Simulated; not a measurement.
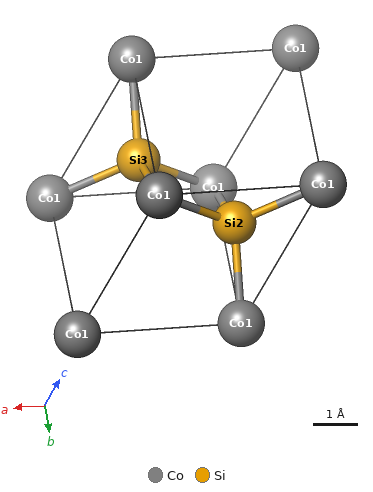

**Figure 1.** The structure (ball-and-stick view of the cell of the calculation, seen at an oblique angle; atoms are numbered from 1 in the order of the input).

**Mending a single-point calculation on CoSi2**

System: CoSi2 (3 atoms in the cell).
Method of the first run: DFT, PBE, plane waves, PAW, no spin polarisation.

The structure derives from a Materials Project entry. Some settings of this run were made unusual or wrong on purpose. Text and figures count atoms from 1; the logs count them from 0 in places.

## Input, the first run
```yaml
crystal:
  lattice:
    - [3.8679403281, -6.23e-08, -0.0006943443]
    - [-6.23e-08, 3.8679403281, -0.0006943443]
    - [-1.9344395503, -1.9344395503, 2.6165083362]
  atoms:
    - { symbol: Co, position: [0.0, 0.0, 0.0] }
    - { symbol: Si, position: [0.2498544829, 0.7501455171, 0.5] }
    - { symbol: Si, position: [0.7501455171, 0.2498544829, 0.5] }
basis:
  ecutwfc: 420
  ecutrho_ratio: 1
kpoints:
  mp_grid: { grid: [9, 9, 13] }
hamiltonian:
  xc: pbe
scf:
  occupations: { method: gaussian, width: 0.1 }
  max_iter: 60
output:
  forces: true
  eigenvalues: true
  stress: true
```

Launched with:
```bash
dft run input.yaml --threads 4 --pin off --max-ram 8192MiB --backend cpu --events-out ev --progress --plain --runs-dir out
```

Hardware: 4 threads of Arm Neoverse V2, 128 GiB of memory available, shared host.

## Output, shortened to warnings, some set-up lines, iterations and results (the first run)
```
Warning: basis.ecutrho_ratio = 1 (ecutrho = 420 eV) is below the records' recommended 1680 eV
Basis set: ecut = 420 eV, 757 PW (Γ), exchange–correlation on 40×40×40 points (8 copies of the dense FFT grid, shifted against one another)
Symmetry: 4 space group operations
k-points: 295 of 1053
Initial density: superposition of atomic densities (neutral atoms: chi_scale 0, normalization atom), corrected by the library's trained network
[...]
SCF iter   1: F=—  HF=-6400.353082 eV  |F-HF|=—  |Δ(HF+E_count)|=         —  Δρ=2.45e-2  dr2=1.51e-1  ethr=1.77e-3  ⟨swp⟩=5.2  Hψ=25893  notcnv=0
SCF iter   2: F=—  HF=-6400.379559 eV  |F-HF|=—  |Δ(HF+E_count)|=   2.65e-2  Δρ=3.82e-2  dr2=3.52e-1  ethr=6.03e-4  ⟨swp⟩=2.9  Hψ=12007  notcnv=0  defer=85  recentre
SCF iter   3: F=—  HF=-6400.341483 eV  |F-HF|=—  |Δ(HF+E_count)|=   3.81e-2  Δρ=4.41e-3  dr2=5.48e-3  ethr=6.03e-4  ⟨swp⟩=2.1  Hψ=7882  notcnv=0  defer=85
SCF iter   4: F=—  HF=-6400.341074 eV  |F-HF|=—  |Δ(HF+E_count)|=   4.09e-4  Δρ=6.16e-4  dr2=1.02e-4  ethr=2.19e-5  ⟨swp⟩=1.2  Hψ=6918  notcnv=0  defer=85
SCF iter   5: F=—  HF=-6400.341068 eV  |F-HF|=—  |Δ(HF+E_count)|=   5.77e-6  Δρ=1.15e-4  dr2=3.36e-6  ethr=4.07e-7  ⟨swp⟩=2.1  Hψ=5993  notcnv=0  defer=85
SCF iter   6: F=—  HF=-6400.341852 eV  |F-HF|=—  |Δ(HF+E_count)|=   7.84e-4  Δρ=2.91e-5  dr2=1.96e-7  ethr=1.34e-8  ⟨swp⟩=2.0  Hψ=8691  notcnv=0  defer=80
SCF iter   7: F=-6400.341852 eV  HF=-6400.341852 eV  |F-HF|=1.25e-8  |Δ(HF+E_count)|=   3.39e-8  Δρ=1.56e-5  dr2=4.82e-8  ethr=4.00e-10  ⟨swp⟩=6.4  Hψ=22621  notcnv=0
SCF 1 converged in 7 iterations: F = -6400.341852 eV  dr2 = 4.82e-8
SCF converged after 7 iterations
Free energy (F): -6400.341852 eV
Harris-Foulkes:  -6400.341852 eV  (|F-HF|=1.25e-8)
Internal energy: -6400.336207 eV  (E = F + TS)
E sigma→0 (E₀):  -6400.339029 eV
Entropy (-TS):   -0.005644 eV (-1.881 meV/atom)
Fermi energy:    12.577391 eV
--- Per-component energies (eV) ---
  E_band       = -289.143524
  E_kinetic    = 546.102226
  E_local      = -4117.562023  (includes V_loc(G=0)·N_el)
  E_nonlocal   = 503.402159
  E_hartree    = 1793.019217
  E_xc         = -273.605171
  E_vxc        = -304.518349  (∫ρ·V_xc dr)
  E_paw        = -2542.741157  (= ΣΔE_a)
  E_vpaw       = -498.175179  (= ΣTr[D̂ρ^β])
  E_aug_tail   = -4.413652  (compensation charges beyond the density's cutoff)
  E_ewald      = -2304.537808
  E_smearing   = -0.005644  (= −TS)
  E_closure    = 0.000000  (closes the sum)
  Σ components = -6400.341852   (vs F -6400.341852, Δ=0.00e0)
--- Forces (eV/Å), atoms counted from 1 ---
  atom   1  Co     0.00000000     0.00000000     0.00000000
  atom   2  Si    -0.00706533     0.00706533     0.00000000
  atom   3  Si     0.00706533    -0.00706533     0.00000000
  max |Σ_I F_I| component: 1.03e-25 eV/Å
--- Stress (GPa, compression-positive) ---
       12.901254      -0.075907      -0.008259
       -0.075907      12.901254      -0.008259
       -0.008259      -0.008259      18.761092
  P = ⅓ Tr σ = 14.8545 GPa (148.545 kbar)
settings of this run that can trade accuracy for cost: basis.ecutrho_ratio < 4. Do not mix this run's numbers with those of runs without the same settings; the input reference describes each key
```

### Diagnose this run and give a change of the input that cures it.

A setting was made wrong on purpose: a density cutoff below the usual four times the waves' (`basis.ecutrho_ratio`). The density grid cannot represent the products of the waves. The run converged all the same; its numbers are those of the faulty input and shouldn't be used. Warnings of the run: the cutoff is below the recommended one.

A run of the same system that converges differs from this input as follows (lines with − go, lines with + come):
```diff
-  ecutrho_ratio: 1
-  max_iter: 60
```

## Output, shortened to warnings, some set-up lines, iterations and results (the second run)
```
Basis set: ecut = 420 eV, 757 PW (Γ), exchange–correlation on 54×54×54 points (8 copies of the dense FFT grid, shifted against one another)
Symmetry: 4 space group operations
k-points: 295 of 1053
Initial density: superposition of atomic densities (neutral atoms: chi_scale 0, normalization atom), corrected by the library's trained network
[...]
SCF iter   1: F=—  HF=-6399.155550 eV  |F-HF|=—  |Δ(HF+E_count)|=         —  Δρ=5.64e-3  dr2=1.20e-2  ethr=1.77e-3  ⟨swp⟩=5.1  Hψ=25868  notcnv=0
SCF iter   2: F=—  HF=-6399.155058 eV  |F-HF|=—  |Δ(HF+E_count)|=   4.92e-4  Δρ=3.01e-3  dr2=4.24e-3  ethr=4.79e-5  ⟨swp⟩=1.2  Hψ=7437  notcnv=0
SCF iter   3: F=—  HF=-6399.154955 eV  |F-HF|=—  |Δ(HF+E_count)|=   1.02e-4  Δρ=9.95e-4  dr2=2.52e-4  ethr=1.70e-5  ⟨swp⟩=2.0  Hψ=6905  notcnv=0
SCF iter   4: F=—  HF=-6399.155003 eV  |F-HF|=—  |Δ(HF+E_count)|=   4.78e-5  Δρ=5.63e-4  dr2=1.05e-4  ethr=1.01e-6  ⟨swp⟩=2.7  Hψ=8080  notcnv=0
SCF iter   5: F=—  HF=-6399.155013 eV  |F-HF|=—  |Δ(HF+E_count)|=   9.44e-6  Δρ=1.21e-4  dr2=7.61e-6  ethr=4.20e-7  ⟨swp⟩=2.4  Hψ=7305  notcnv=0
SCF iter   6: F=—  HF=-6399.155009 eV  |F-HF|=—  |Δ(HF+E_count)|=   3.56e-6  Δρ=1.29e-4  dr2=4.91e-6  ethr=3.05e-8  ⟨swp⟩=2.7  Hψ=7352  notcnv=0
SCF iter   7: F=—  HF=-6399.155010 eV  |F-HF|=—  |Δ(HF+E_count)|=   5.45e-7  Δρ=1.72e-5  dr2=1.07e-7  ethr=1.96e-8  ⟨swp⟩=2.4  Hψ=6738  notcnv=0
SCF iter   8: F=-6399.155010 eV  HF=-6399.155010 eV  |F-HF|=1.70e-8  |Δ(HF+E_count)|=   7.47e-9  Δρ=9.38e-6  dr2=2.19e-8  ethr=4.00e-10  ⟨swp⟩=4.8  Hψ=17385  notcnv=0
SCF 1 converged in 8 iterations: F = -6399.155010 eV  dr2 = 2.19e-8
SCF converged after 8 iterations
Free energy (F): -6399.155010 eV
Harris-Foulkes:  -6399.155010 eV  (|F-HF|=1.70e-8)
Internal energy: -6399.149342 eV  (E = F + TS)
E sigma→0 (E₀):  -6399.152176 eV
Entropy (-TS):   -0.005668 eV (-1.889 meV/atom)
Fermi energy:    12.574014 eV
--- Per-component energies (eV) ---
  E_band       = -290.480925
  E_kinetic    = 545.943516
  E_local      = -4116.387900  (includes V_loc(G=0)·N_el)
  E_nonlocal   = 501.099078
  E_hartree    = 1789.462894
  E_xc         = -273.515111
  E_vxc        = -304.473393  (∫ρ·V_xc dr)
  E_paw        = -2541.214112  (= ΣΔE_a)
  E_vpaw       = -495.576046  (= ΣTr[D̂ρ^β])
  E_aug_tail   = 0.000101  (compensation charges beyond the density's cutoff)
  E_ewald      = -2304.537808
  E_smearing   = -0.005668  (= −TS)
  E_closure    = 0.000000  (closes the sum)
  Σ components = -6399.155010   (vs F -6399.155010, Δ=0.00e0)
--- Forces (eV/Å), atoms counted from 1 ---
  atom   1  Co     0.00000000     0.00000000     0.00000000
  atom   2  Si    -0.00680153     0.00680153     0.00000000
  atom   3  Si     0.00680153    -0.00680153     0.00000000
  max |Σ_I F_I| component: 0.00e0 eV/Å
--- Stress (GPa, compression-positive) ---
       -4.104454      -0.078013       0.002978
       -0.078013      -4.104454       0.002978
        0.002978       0.002978       0.079251
  P = ⅓ Tr σ = -2.7099 GPa (-27.099 kbar)
```

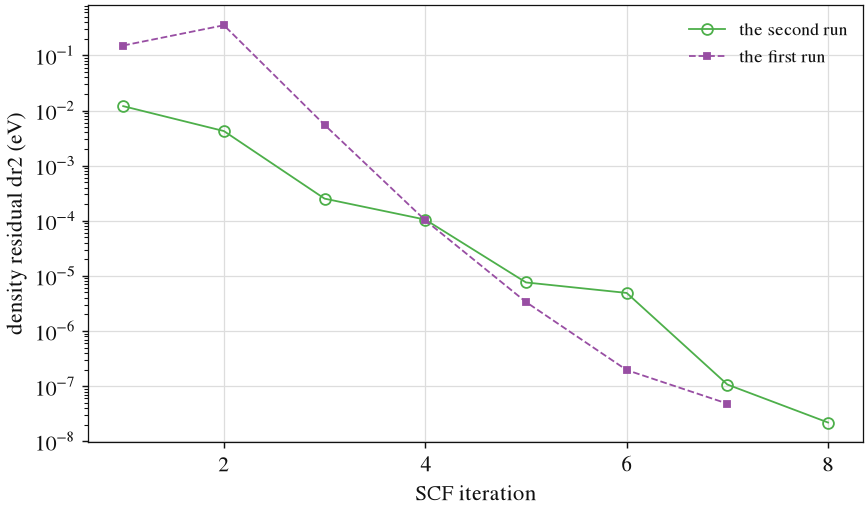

**Figure 2.** Convergence of the two runs: density residual dr2 against the SCF iteration. The second run takes 8 iterations in all, and the first run takes 7.

## The two runs side by side

| quantity | the first run | the second run |
| --- | --- | --- |
| outcome | converged | converged |
| free energy per atom (eV) | −2133.4473 | −2133.0517 |
| energy per atom, smearing taken to zero (eV) | −2133.4463 | −2133.0507 |
| gap on the mesh (eV) | 0.00 | 0.00 |
| pressure (GPa) | 14.85 | −2.71 |
| largest force (eV/Å) | 0.010 | 0.010 |
| SCF iterations | 7 | 8 |
| irreducible k-points | 295 | 295 |
| plane waves at Γ | 757 | 757 |
| wall time (shared host) | 4.7 s | 3.3 s |

The free energy of the second run is 395.6 meV per atom higher, which comes mainly from the change of cutoff or grids; a solver setting shouldn't move a converged energy. The pressure goes from 14.85 to −2.71 GPa. The SCF takes 8 iterations against 7.

Notes on the second run: The run has no spin polarisation, so a magnetic state may lie lower.
